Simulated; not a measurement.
# Phonon calculation, with input and output: MoP

- system: MoP (P-6m2, 2 atoms in the cell)
- method: DFT PBEsol, scalar-relativistic, plane waves, PAW, no spin polarisation

The structure derives from an entry of the Crystallography Open Database. It belongs to a series of runs on one base structure; here: zone-centre phonons at 40 GPa. Figures and captions count atoms from 1; the log counts them from 0 in places.

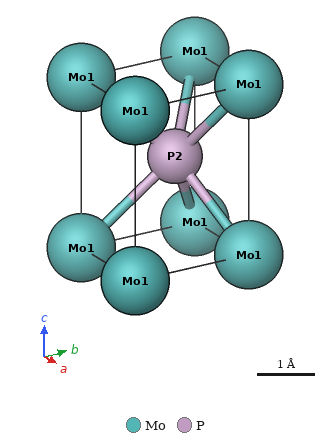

Figure 1. The structure as given in the input (ball-and-stick view of the cell of the calculation, seen slightly off an axis; atoms are numbered from 1 in the order of the input). Near neighbours in the crystal (not all of them lie inside the picture): Mo has 6 P at 2.34 Å; P has 6 Mo at 2.34 Å.

Summary:

- outcome: converged
- space group (tolerance 0.01 Å): P-6m2 (187)
- electrons treated: 19
- free energy: −5638.6813 eV
- Fermi energy: 20.393 eV
- gap on the k-point mesh: none (metallic)
- hardware: 1 thread of Arm Neoverse V1, 112 GiB of memory available, shared host
- wall time: 2.1 min
- peak memory: 0.95 GiB

Notes:

Results for this metal are sensitive to the k-point mesh.

Input file:
```yaml
crystal:
  lattice:
    - [3.0429442814, 0.0, 0.0]
    - [-1.5214721407, 2.63526705, 0.0]
    - [0.0, 0.0, 3.0968487539]
  atoms:
    - { symbol: Mo, position: [0.0, 0.0, 0.0] }
    - { symbol: P, position: [0.3333333333, 0.6666666667, 0.5] }
basis:
  ecutwfc: 420
kpoints:
  mp_grid: { grid: [18, 18, 14] }
hamiltonian:
  xc: pbesol
scf:
  occupations: { method: fermi_dirac, width: 0.15 }
output:
  eigenvalues: true
phonons:
  method: dfpt
  eigenvectors: true
```

Command:
```bash
dft run input.yaml --threads 1 --pin off --max-ram 3072MiB --backend cpu --events-out ev --progress --plain --runs-dir out
```

Output:
```
zone centre: on kpoints.mp_grid the ground state, and the responses unless they are solved on pairs of k-points, stand on 728 of the mesh's 4536 k-points, reduced under 4 symmetry operations, with k and −k counted as one. Each operation leaves every solved displacement unchanged or reverses it
Engine: dft, aarch64-unknown-linux-gnu
Pseudopotentials: kind: paw
Pseudopotential: Mo, paw, valence charge 14, recommended cutoff 420 eV (normal), Mo.paw
Pseudopotential: P, paw, valence charge 5, recommended cutoff 420 eV (normal), P.paw
Functional definition: PBEsol
  exchange = pbesol_x
  correlation = pbesol_c
Crystal: 2 atoms, lattice volume = 24.834 Å³
Basis set: ecut = 420 eV, 479 PW (Γ), exchange–correlation on 48×48×48 points (8 copies of the dense FFT grid, shifted against one another)
Bands: 14, of which v1, the nominal top of the filled ones, is band 10 counted from 1 (9 counted from 0)
Symmetry: 12 space group operations
k-points: 728 of 4536 (irreducible under 4 space group operations, time reversal used)
Non-local potential: Mo, projectors of the file, l = 0: 3, l = 1: 2, l = 2: 2, l = 3: 1
Non-local potential: P, projectors of the file, l = 0: 2, l = 1: 2, l = 2: 2
PAW form: soft (Blöchl's): semilocal exchange-correlation on the pseudo side does not see the compensation charge
PAW frozen core: Mo, regenerated for the run's functional, and the local potential with it (the file was generated under x = pbe(κ = 0.804, μ = 0.2195149727645171), c = pbe(β = 0.06672455060314922))
PAW frozen core: P, regenerated for the run's functional, and the local potential with it (the file was generated under x = pbe(κ = 0.804, μ = 0.2195149727645171), c = pbe(β = 0.06672455060314922))
PAW one-centre angular grid: Mo, 590 points (default); XC on 64 Gauss nodes
PAW one-centre angular grid: P, 110 points (default); XC on 64 Gauss nodes
Initial density: superposition of atomic densities (neutral atoms: chi_scale 0, normalization atom), corrected by the library's trained network
Initial wavefunctions: pseudopotential atomic-orbital guess
Functional: x = pbesol(κ = 0.804, μ = 0.12345679012345678), c = pbesol(β = 0.046)
SCF iter   1: F=—  HF=-5638.680934 eV  |F-HF|=—  |Δ(HF+E_count)|=         —  Δρ=8.06e-3  dr2=5.43e-3  ethr=1.77e-3  ⟨swp⟩=5.0  Hψ=59759  notcnv=0
preconditioner: auto → none  [metal: Δε(μ)=0.018 eV  Ē_g=9.932 eV  σ=0.150 eV  W_gap=0.03  n_scr=8 (ndim 8)  ℏωp=24.7 eV  f_vac=0.000  D(μ)=0.63/eV (n_scr^D=2)  sad-step TF]
SCF iter   2: F=—  HF=-5638.681083 eV  |F-HF|=—  |Δ(HF+E_count)|=   1.49e-4  Δρ=4.73e-3  dr2=2.03e-3  ethr=2.86e-5  ⟨swp⟩=1.0  Hψ=16017  notcnv=0
SCF iter   3: F=—  HF=-5638.681273 eV  |F-HF|=—  |Δ(HF+E_count)|=   1.90e-4  Δρ=3.31e-4  dr2=2.21e-5  ethr=1.07e-5  ⟨swp⟩=2.9  Hψ=16022  notcnv=0
SCF iter   4: F=—  HF=-5638.681268 eV  |F-HF|=—  |Δ(HF+E_count)|=   5.43e-6  Δρ=5.62e-5  dr2=4.00e-7  ethr=1.16e-7  ⟨swp⟩=2.9  Hψ=17487  notcnv=0
SCF iter   5: F=—  HF=-5638.681268 eV  |F-HF|=—  |Δ(HF+E_count)|=   2.84e-7  Δρ=9.59e-6  dr2=1.68e-8  ethr=2.10e-9  ⟨swp⟩=2.6  Hψ=17018  notcnv=0
SCF iter   6: F=—  HF=-5638.681268 eV  |F-HF|=—  |Δ(HF+E_count)|=   2.58e-9  Δρ=3.29e-6  dr2=2.53e-9  ethr=8.86e-11  ⟨swp⟩=2.3  Hψ=15103  notcnv=0
SCF iter   7: F=—  HF=-5638.681268 eV  |F-HF|=—  |Δ(HF+E_count)|=  7.34e-10  Δρ=9.60e-7  dr2=1.97e-10  ethr=1.33e-11  ⟨swp⟩=2.2  Hψ=14453  notcnv=0
SCF iter   8: F=-5638.681268 eV  HF=-5638.681268 eV  |F-HF|=0.00e0  |Δ(HF+E_count)|=  5.09e-11  Δρ=4.59e-8  dr2=1.69e-13  ethr=1.00e-12  ⟨swp⟩=4.0  Hψ=48018  notcnv=0
the search or the solves at the SCF's close seem to have found levels that the self-consistency loop had missed (the run counts 3). By its estimate they hold under 1e-12 electrons; where the run keeps them, the occupations were computed again with them
SCF 1 converged in 8 iterations: F = -5638.681268 eV  dr2 = 1.69e-13
  greatest PAW one-centre occupation: 0.999 electrons in one spin orbital (limit 2), on the Mo atom at site 0 (counted from 0), in its partial waves of l = 0
```

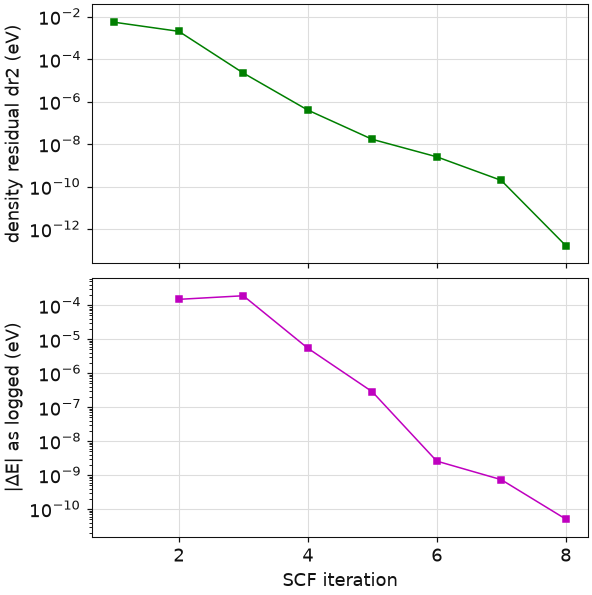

Figure 2. Convergence of the self-consistent field: density residual dr2 and size of the energy change against the SCF iteration. The residual falls at every step.

```
DFPT response loops at Γ: preconditioner auto → Kerker (q_TF=auto, 2.609 Å⁻¹) (partly filled bands, converged f_vac=0.000); β = 1.00, the filter's whole step (`scf.mixing.beta` (0.50) is not read by the response loops under this deck's `scf.mixing.preconditioner`; to damp them name `kerker` or `kerker_dos`, under which they read `scf.mixing.beta`, and type it under 1.00, their step now; both keys bind the ground state too); Broyden in place of MSR1
SCF converged after 8 iterations
Free energy (F): -5638.681268 eV
Harris-Foulkes:  -5638.681268 eV  (|F-HF|=0.00e0)
Internal energy: -5638.634701 eV  (E = F + TS)
E sigma→0 (E₀):  -5638.657985 eV
Entropy (-TS):   -0.046567 eV (-23.283 meV/atom)
Fermi energy:    20.392625 eV
--- Per-component energies (eV) ---
  E_band       = -8.830316
  E_kinetic    = 528.876777
  E_local      = -919.453783  (includes V_loc(G=0)·N_el)
  E_nonlocal   = 180.063995
  E_hartree    = 326.960515
  E_xc         = -250.108556
  E_vxc        = -297.966480  (∫ρ·V_xc dr)
  E_paw        = -3699.189368  (= ΣΔE_a)
  E_vpaw       = -154.271887  (= ΣTr[D̂ρ^β])
  E_aug_tail   = 0.000033  (compensation charges beyond the density's cutoff)
  E_ewald      = -1806.039709
  E_core_change = 0.255395  (= ΣΔE_core)
  E_smearing   = -0.046567  (= −TS)
  E_closure    = 0.000000  (closes the sum)
  Σ components = -5638.681268   (vs F -5638.681268, Δ=0.00e0)
--- Band table (eV; the first three rows and the last of 728) ---
  k-point 0: bands = ["-40.6506", "-14.9242", "-14.5615", "-14.5615", "5.3955", "15.1543", "16.6943", "16.6943", "19.5084", "20.6830", "20.6830", "25.2213", "25.2213", "26.3728"]
  k-point 1: bands = ["-40.6490", "-14.9475", "-14.5596", "-14.5596", "5.4956", "15.0822", "16.7373", "16.7373", "19.4593", "20.4291", "20.4291", "25.4578", "25.4578", "26.4350"]
  k-point 2: bands = ["-40.6445", "-15.0124", "-14.5543", "-14.5543", "5.7881", "14.8176", "16.8614", "16.8614", "19.4276", "19.8524", "19.8524", "25.7875", "25.7875", "26.6187"]
  k-point 727: bands = ["-40.5484", "-15.2240", "-15.0177", "-14.7746", "8.6757", "13.1774", "13.9273", "16.7040", "18.1072", "22.3684", "23.0955", "24.2832", "26.6199", "27.1440"]
--- Phonons (Γ-DFPT): 4 representative perturbations + reference, on 728 of 4536 k-points (Σ response iterations 12) ---
  k mesh reduced under 4 symmetry operations, with k and −k counted as one. Each operation leaves every solved displacement unchanged or reverses it
  ASR residual: 9.353e-4 → 0.000e0 eV/Å²; symmetrization residual: 4.528e-6 eV/Å²
  ASR residual per site (eV/Å²): 9.35e-4 6.97e-6
  Γ frequencies (cm⁻¹): 0.00 0.00 0.00 480.38 480.38 514.82
  non-analytic LO–TO correction: not included (Born effective charges unavailable; polar crystals: no LO–TO splitting at Γ)
```

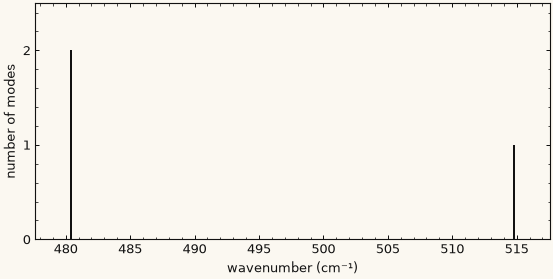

Figure 3. Optical phonons at the zone centre (no LO–TO term); neighbouring modes closer than 3 cm⁻¹ are counted in one stick. 3 modes from 480 to 515 cm⁻¹, none imaginary.
